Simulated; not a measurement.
C$_{12}$H: single-point calculation (part 1 of 2)

- system: C$_{12}$H (slab, 26 atoms in the cell)
- method: DFT LDA, scalar-relativistic, plane waves, PAW, PAW set soft_1, no spin polarisation

The structure derives from an entry of the Crystallography Open Database. Figures and captions count atoms from 1; the log counts them from 0 in places.

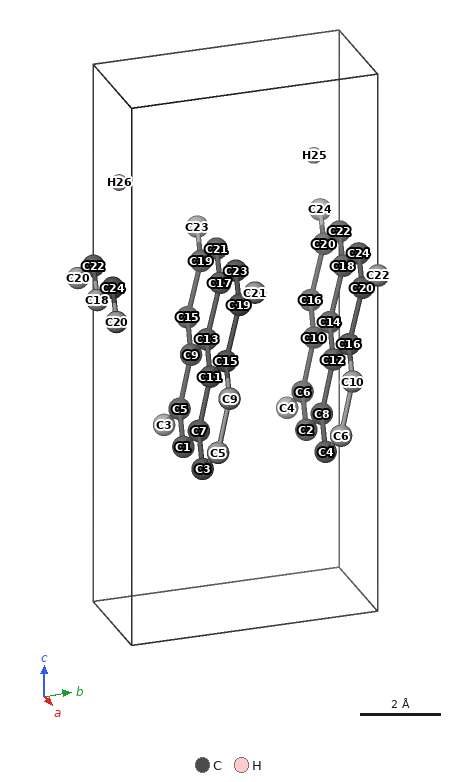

*The input geometry (ball-and-stick view of the cell of the calculation, with the vacuum cut short, seen slightly off an axis; neighbours outside the cell are drawn fainter; atoms are numbered from 1 in the order of the input). An atom can appear more than once, as a periodic image.*

## Input
```yaml
crystal:
  lattice:
    - [4.889266328, 0.0, 0.0]
    - [-2.444633164, 6.7739291692, 0.0]
    - [0.0, 0.0, 22.7684096771]
  atoms:
    - { symbol: C, position: [0.4020794403, 0.3041588806, 0.175682011] }
    - { symbol: C, position: [0.4020794403, 0.8041588805, 0.175682011] }
    - { symbol: C, position: [0.9020794403, 0.3041588806, 0.175682011] }
    - { symbol: C, position: [0.9020794403, 0.8041588805, 0.175682011] }
    - { symbol: C, position: [0.1630408159, 0.3260816317, 0.2059829668] }
    - { symbol: C, position: [0.1630408159, 0.8260816317, 0.2059829668] }
    - { symbol: C, position: [0.6630408159, 0.3260816317, 0.2059829668] }
    - { symbol: C, position: [0.6630408159, 0.8260816317, 0.2059829668] }
    - { symbol: C, position: [0.1846395683, 0.3692791367, 0.2666259491] }
    - { symbol: C, position: [0.1846395683, 0.8692791367, 0.2666259491] }
    - { symbol: C, position: [0.6846395683, 0.3692791367, 0.2666259491] }
    - { symbol: C, position: [0.6846395683, 0.8692791367, 0.2666259491] }
    - { symbol: C, position: [0.4461625696, 0.3923265051, 0.2960492075] }
    - { symbol: C, position: [0.4461625696, 0.8923265051, 0.2960492075] }
    - { symbol: C, position: [0.9461625696, 0.3923265051, 0.2960492075] }
    - { symbol: C, position: [0.9461625696, 0.8923265051, 0.2960492075] }
    - { symbol: C, position: [0.4715644646, 0.4431294558, 0.359109959] }
    - { symbol: C, position: [0.4715644646, 0.9431294558, 0.359109959] }
    - { symbol: C, position: [0.9715644646, 0.4431294558, 0.359109959] }
    - { symbol: C, position: [0.9715644646, 0.9431294558, 0.359109959] }
    - { symbol: C, position: [0.2327030006, 0.4654044969, 0.3851129614] }
    - { symbol: C, position: [0.2327030006, 0.9654044969, 0.3851129614] }
    - { symbol: C, position: [0.7327030006, 0.4654044969, 0.3851129614] }
    - { symbol: C, position: [0.7327030006, 0.9654044969, 0.3851129614] }
    - { symbol: H, position: [0.2327030006, 0.861607423, 0.4751499921] }
    - { symbol: H, position: [0.2327030006, 1.0692015708, 0.4751499921] }
basis:
  ecutwfc: 420
kpoints:
  mp_grid: { grid: [6, 4, 1] }
hamiltonian:
  xc: lda
  pseudopotentials: { kind: paw, paw: { folder: soft_1 } }
scf:
  occupations: { method: gaussian, width: 0.05 }
output:
  forces: true
  eigenvalues: true
  write_density: true
  write_potential: true
  elf: true
  volumetric_format: npy
efield:
  axis: 3
  dipole_correction: true
  ramp_width: 0.04
```

Launched with:
```bash
dft run input.yaml --threads 2 --pin off --max-ram 6144MiB --backend cpu --events-out ev --progress --plain --runs-dir out
```

## Output
```
Warning: [file] the record states the generating functional pbe (its physics header spells it `PBE`), which answers neither for hamiltonian.xc's functional nor for the lda family's — results may be inconsistent (PPs are generated against a specific XC)
Warning: [file] the record states the generating functional pbe (its physics header spells it `PBE`), which answers neither for hamiltonian.xc's functional nor for the lda family's — results may be inconsistent (PPs are generated against a specific XC)
Engine: dft, aarch64-unknown-linux-gnu
Pseudopotentials: kind: paw
Pseudopotential: C, paw, valence charge 4, recommended cutoff 420 eV (normal), [file]
Pseudopotential: H, paw, valence charge 1, recommended cutoff 420 eV (normal), [file]
Functional definition: SPW92
  exchange = slater_x
  correlation = pw_c
Crystal: 26 atoms, lattice volume = 754.079 Å³
Basis set: ecut = 420 eV, 14683 PW (Γ)
Bands: 75, of which v1, the nominal top of the filled ones, is band 49 counted from 1 (48 counted from 0)
Symmetry: 1 space group operations
Space group: P1 (ITA 1), of the structure as read, at distance tolerance 9.1e-5 Å
k-points: 14 of 24 (time reversal used)
Non-local potential: C, projectors of the file, l = 0: 2, l = 1: 2, l = 2: 1
Non-local potential: H, projectors of the file, l = 0: 2, l = 1: 1
PAW form: soft (Blöchl's): semilocal exchange-correlation on the pseudo side does not see the compensation charge
PAW frozen core: C, regenerated for the run's functional, and the local potential with it (the file was generated under x = pbe(κ = 0.804, μ = 0.2195149727645171), c = pbe(β = 0.06672455060314922))
PAW one-centre angular grid: C, 110 points (default); XC on 64 Gauss nodes
PAW one-centre angular grid: H, 110 points (default); XC on 64 Gauss nodes
Initial wavefunctions: pseudopotential atomic-orbital guess
Functional: x = slater, c = lda
SCF iter   1: F=—  HF=-5848.075531 eV  |F-HF|=—  |Δ(HF+E_count)|=         —  Δρ=7.20e-2  dr2=5.27e1  ethr=3.10e-3  p=0.000 e·Å  D=5.90e-8 V/Å  ΔV_dip=-0.00 eV  dr2_dipole=7.93e0  V_vac-E_F(+/−)=8.81/8.81 eV  ⟨swp⟩=8.4  Hψ=5781  notcnv=0  defer=138
efield: sawtooth ramp at fractional position 0.8054 (placed from the atoms, in the widest stretch of the axis that holds none; the zero of the levels goes with the place), width 0.0400; the density the first Hamiltonian is built on has a dipole p = 0.000 e·Å; the dipole correction subtracts the counter field D = 5.90e-8 V/Å, which shifts the + side's vacuum level by -0.00 eV against the − side's; the planar-averaged density in the ramp window peaks in size at 7.4e-7 e/Å³
preconditioner: auto → LDOS  [metal: Δε(μ)=0.002 eV  Ē_g=14.244 eV  σ=0.050 eV  W_gap=0.02  n_scr=98 (ndim 8)  ℏωp=13.4 eV  f_vac=0.610  D(μ)=25.74/eV (n_scr^D=178)  β→1.0]
SCF iter   2: F=—  HF=-5834.296145 eV  |F-HF|=—  |Δ(HF+E_count)|=    1.38e1  Δρ=2.47e-2  dr2=1.36e1  ethr=3.10e-3  p=0.281 e·Å  D=6.74e-2 V/Å  ΔV_dip=-1.53 eV  dr2_dipole=1.67e-1  V_vac-E_F(+/−)=6.84/8.37 eV  ⟨swp⟩=3.0  Hψ=2668  notcnv=0  defer=252
SCF iter   3: F=—  HF=-5833.153582 eV  |F-HF|=—  |Δ(HF+E_count)|=    1.14e0  Δρ=1.23e-2  dr2=5.89e0  ethr=3.10e-3  p=0.264 e·Å  D=6.35e-2 V/Å  ΔV_dip=-1.44 eV  dr2_dipole=1.50e0  V_vac-E_F(+/−)=6.53/7.98 eV  ⟨swp⟩=2.3  Hψ=1877  notcnv=0  defer=247
SCF iter   4: F=—  HF=-5832.849892 eV  |F-HF|=—  |Δ(HF+E_count)|=   3.04e-1  Δρ=9.29e-3  dr2=1.47e0  ethr=3.10e-3  p=0.324 e·Å  D=7.79e-2 V/Å  ΔV_dip=-1.77 eV  dr2_dipole=3.12e-2  V_vac-E_F(+/−)=5.95/7.72 eV  ⟨swp⟩=1.9  Hψ=846  notcnv=0  defer=247
SCF iter   5: F=—  HF=-5832.691572 eV  |F-HF|=—  |Δ(HF+E_count)|=   1.58e-1  Δρ=6.41e-3  dr2=1.16e0  ethr=1.50e-3  p=0.339 e·Å  D=8.13e-2 V/Å  ΔV_dip=-1.85 eV  dr2_dipole=1.49e-1  V_vac-E_F(+/−)=5.65/7.50 eV  ⟨swp⟩=1.8  Hψ=1271  notcnv=0  defer=251
SCF iter   6: F=—  HF=-5832.644128 eV  |F-HF|=—  |Δ(HF+E_count)|=   4.74e-2  Δρ=7.14e-3  dr2=8.54e-1  ethr=1.19e-3  p=0.339 e·Å  D=8.13e-2 V/Å  ΔV_dip=-1.85 eV  dr2_dipole=1.32e-1  V_vac-E_F(+/−)=5.44/7.29 eV  ⟨swp⟩=2.6  Hψ=1291  notcnv=0  defer=254
SCF iter   7: F=—  HF=-5832.579044 eV  |F-HF|=—  |Δ(HF+E_count)|=   6.51e-2  Δρ=2.46e-3  dr2=8.19e-2  ethr=8.71e-4  p=0.331 e·Å  D=7.93e-2 V/Å  ΔV_dip=-1.81 eV  dr2_dipole=2.92e-3  V_vac-E_F(+/−)=5.33/7.14 eV  ⟨swp⟩=1.4  Hψ=868  notcnv=0  defer=256
SCF iter   8: F=—  HF=-5832.574341 eV  |F-HF|=—  |Δ(HF+E_count)|=   4.70e-3  Δρ=1.58e-3  dr2=3.99e-2  ethr=8.36e-5  p=0.328 e·Å  D=7.87e-2 V/Å  ΔV_dip=-1.79 eV  dr2_dipole=2.38e-3  V_vac-E_F(+/−)=5.32/7.11 eV  ⟨swp⟩=2.4  Hψ=1346  notcnv=0  defer=249
SCF iter   9: F=—  HF=-5832.572774 eV  |F-HF|=—  |Δ(HF+E_count)|=   1.57e-3  Δρ=5.73e-4  dr2=7.13e-3  ethr=4.07e-5  p=0.327 e·Å  D=7.85e-2 V/Å  ΔV_dip=-1.79 eV  dr2_dipole=2.92e-4  V_vac-E_F(+/−)=5.32/7.10 eV  ⟨swp⟩=1.1  Hψ=830  notcnv=0  defer=249
SCF iter  10: F=—  HF=-5832.572459 eV  |F-HF|=—  |Δ(HF+E_count)|=   3.14e-4  Δρ=3.84e-4  dr2=1.82e-3  ethr=7.27e-6  p=0.326 e·Å  D=7.81e-2 V/Å  ΔV_dip=-1.78 eV  dr2_dipole=2.09e-4  V_vac-E_F(+/−)=5.34/7.12 eV  ⟨swp⟩=1.4  Hψ=866  notcnv=0  defer=249
SCF iter  11: F=—  HF=-5832.572388 eV  |F-HF|=—  |Δ(HF+E_count)|=   7.15e-5  Δρ=1.75e-4  dr2=4.57e-4  ethr=1.86e-6  p=0.324 e·Å  D=7.77e-2 V/Å  ΔV_dip=-1.77 eV  dr2_dipole=5.16e-5  V_vac-E_F(+/−)=5.36/7.13 eV  ⟨swp⟩=2.0  Hψ=1186  notcnv=0  defer=249
SCF iter  12: F=—  HF=-5832.572409 eV  |F-HF|=—  |Δ(HF+E_count)|=   2.08e-5  Δρ=1.11e-4  dr2=2.93e-4  ethr=4.67e-7  p=0.324 e·Å  D=7.77e-2 V/Å  ΔV_dip=-1.77 eV  dr2_dipole=6.33e-5  V_vac-E_F(+/−)=5.36/7.13 eV  ⟨swp⟩=1.1  Hψ=799  notcnv=0  defer=249
SCF iter  13: F=—  HF=-5832.572396 eV  |F-HF|=—  |Δ(HF+E_count)|=   1.29e-5  Δρ=3.20e-5  dr2=1.29e-5  ethr=2.99e-7  p=0.324 e·Å  D=7.77e-2 V/Å  ΔV_dip=-1.77 eV  dr2_dipole=1.10e-7  V_vac-E_F(+/−)=5.36/7.13 eV  ⟨swp⟩=1.0  Hψ=798  notcnv=0  defer=249
SCF iter  14: F=—  HF=-5832.572604 eV  |F-HF|=—  |Δ(HF+E_count)|=   2.08e-4  Δρ=1.56e-5  dr2=2.84e-6  ethr=1.32e-8  p=0.324 e·Å  D=7.77e-2 V/Å  ΔV_dip=-1.77 eV  dr2_dipole=6.94e-8  V_vac-E_F(+/−)=5.37/7.14 eV  ⟨swp⟩=2.3  Hψ=1351  notcnv=0  defer=249
SCF iter  15: F=—  HF=-5832.572605 eV  |F-HF|=—  |Δ(HF+E_count)|=   9.76e-7  Δρ=8.69e-6  dr2=1.12e-6  ethr=2.90e-9  p=0.324 e·Å  D=7.77e-2 V/Å  ΔV_dip=-1.77 eV  dr2_dipole=1.40e-7  V_vac-E_F(+/−)=5.37/7.14 eV  ⟨swp⟩=2.4  Hψ=1347  notcnv=0  defer=249
SCF iter  16: F=—  HF=-5832.572605 eV  |F-HF|=—  |Δ(HF+E_count)|=   1.92e-7  Δρ=4.08e-6  dr2=2.86e-7  ethr=1.14e-9  p=0.324 e·Å  D=7.77e-2 V/Å  ΔV_dip=-1.77 eV  dr2_dipole=5.49e-8  V_vac-E_F(+/−)=5.37/7.14 eV  ⟨swp⟩=1.0  Hψ=798  notcnv=0  defer=249
SCF iter  17: F=—  HF=-5832.572605 eV  |F-HF|=—  |Δ(HF+E_count)|=   1.05e-7  Δρ=2.54e-6  dr2=1.68e-7  ethr=1.02e-10  p=0.324 e·Å  D=7.77e-2 V/Å  ΔV_dip=-1.77 eV  dr2_dipole=4.19e-8  V_vac-E_F(+/−)=5.37/7.14 eV  ⟨swp⟩=34.1  Hψ=11809  notcnv=0
SCF iter  18: F=-5832.572605 eV  HF=-5832.572605 eV  |F-HF|=5.38e-9  |Δ(HF+E_count)|=   1.55e-8  Δρ=7.91e-7  dr2=9.71e-9  ethr=1.02e-10  p=0.324 e·Å  D=7.77e-2 V/Å  ΔV_dip=-1.77 eV  dr2_dipole=1.09e-9  V_vac-E_F(+/−)=5.37/7.14 eV  ⟨swp⟩=9.1  Hψ=6306  notcnv=0
SCF 1 converged in 18 iterations: F = -5832.572605 eV  dr2 = 9.71e-9
  greatest PAW one-centre occupation: 0.693 electrons in one spin orbital (limit 2), on the C atom at site 22 (counted from 0), in its partial waves of l = 0
```

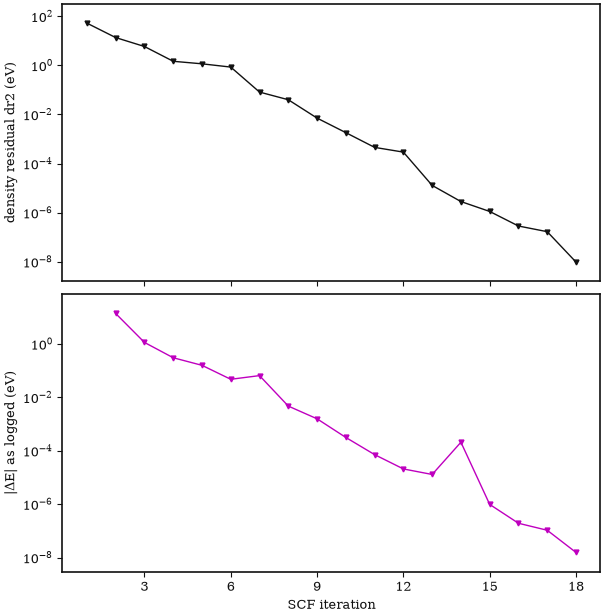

*Convergence of the self-consistent field: density residual dr2 and size of the energy change against the SCF iteration.*

The residual falls at every step.

```
WARN: The output density's exchange-correlation potential varies sharply where the density is thin. Do not read a vacuum level from v_tot or v_xc, or from such a field of the output density. On a cell that repeats whose density bears no net charge and no dipole along the vacuum's axis use v_es (v_loc + v_h of the components); under efield.dipole_correction with no amplitude use v_es + v_field, which holds any external_charges[].barrier, or the levels of the report's work_function block, which leave it out; under a non-zero efield.amplitude the vacuum is tilted and has no level; on a cell that repeats and bears such a dipole with no correction it is tilted too, and efield.dipole_correction with no amplitude gives each side of its ramp a level where efield: is served; in a cell that repeats whose density bears a net charge (total_charge, or a fill off its count) it is curved and has none; of a slab under crystal.periodic whose density bears no net charge use v_es, which has a level on each side, short of where the two are joined; of another it falls or rises all the way out and has none; of a slab beside external_charges read slab_vacuum_level instead, which it has where they leave it neutral. The grid or the basis barely resolves most such structure, and the values can differ between equally converged runs; as a rule a tighter scf.convergence.dr2_threshold does not remove it. Where the density itself ripples (under the LDA too) a higher basis.ecutwfc lessens it. The files hold the spikes' plane waves up to the density's cutoff. Files: v_tot_of_output_density and the like, and their columns of v_z.tsv (output.write_potential); v_xc_of_output_density and the like, and their columns of v_comp_z.tsv (output.write_potential_components). Measured: with its Gaussian average of σ = 0.25 Å subtracted twice, the exchange-correlation potential is over 0.1 eV at 364 of the grid points where the equally averaged density (valence and model cores) is under 1e-3 e/Å³, and 0.346 eV at the most among them, at an averaged density of 2.9e-5 e/Å³. The input density's (outcome.potential() and, of a run that writes arrays, v_tot and v_xc) is over 0.1 eV, so measured, at 359 points of its own thin density, 0.345 eV at the most. See output.write_potential in the manual, Limitations
SCF converged after 18 iterations
Free energy (F): -5832.572605 eV
Harris-Foulkes:  -5832.572605 eV  (|F-HF|=5.38e-9)
```

Cost: the LDA single point behind this (26 atoms in its input) needed 2.1 min of wall time on 2 threads of Arm Neoverse N1, with a peak memory of 1.2 GiB. The host was shared, and the program was a development build.
